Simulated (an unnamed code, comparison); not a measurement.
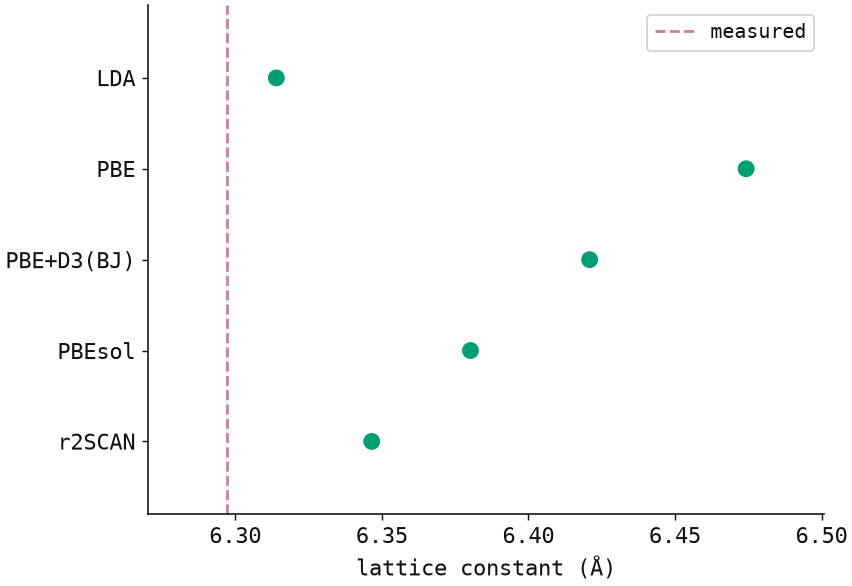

The picture above shows the lattice constant c (P4_2/mbc, standard setting) by several levels of theory beside the measured value for Pb₂SnO₄, space group P4_2/mbc (No. 135).

Calculation (unnamed code): density functional and related methods for the ideal system with static nuclei, beside a published experiment.

The measurement: single-crystal X-ray diffraction; hydrothermally grown crystal.

Settings: LDA: 420 eV, k mesh 4×4×4, own relaxed cell; PBE: 420 eV, k mesh 4×4×4, own relaxed cell; PBE+D3(BJ): 420 eV, k mesh 4×4×4, own relaxed cell; PBEsol: 420 eV, k mesh 4×4×4, own relaxed cell; r2SCAN: 500 eV, k mesh 4×4×4, own relaxed cell.

What is the measured value?

The measured value is 6.2970 ± 0.0002 Å.

Which level comes nearest, and how far is each from the measurement?

Nearest: LDA. From nearest to farthest: LDA 6.314 (+0.3 %); r2SCAN 6.347 (+0.8 %); PBEsol 6.380 (+1.3 %); PBE+D3(BJ) 6.421 (+2.0 %); PBE 6.474 (+2.8 %) (values in Å).

Note: about the measurement: Tetragonal description; the same ambient data are also refined in orthorhombic Pbam; about the measurement and the calculation: same lattice constant in the same P4_2/mbc setting; measured at finite temperature, computed with static nuclei.

Notes kept with the whole set of runs made for this paper; some concern runs or levels that aren't shown here:
- Cells, moduli and phonons were computed without spin-orbit coupling.

Wall times with 28 atoms in the input, where recorded: PBE single point, 7.1 s; PBE+D3(BJ) cell relaxation, 2.5 min; PBE cell relaxation, 2.5 min; PBEsol cell relaxation, 2.5 min; LDA cell relaxation, 2.7 min; r2SCAN cell relaxation, 3 min. They ran on 8 threads of Intel Xeon Platinum 8559C (Emerald Rapids). This isn't a like-for-like benchmark. The hosts were shared, so the times are rough. The unnamed code was a development build.
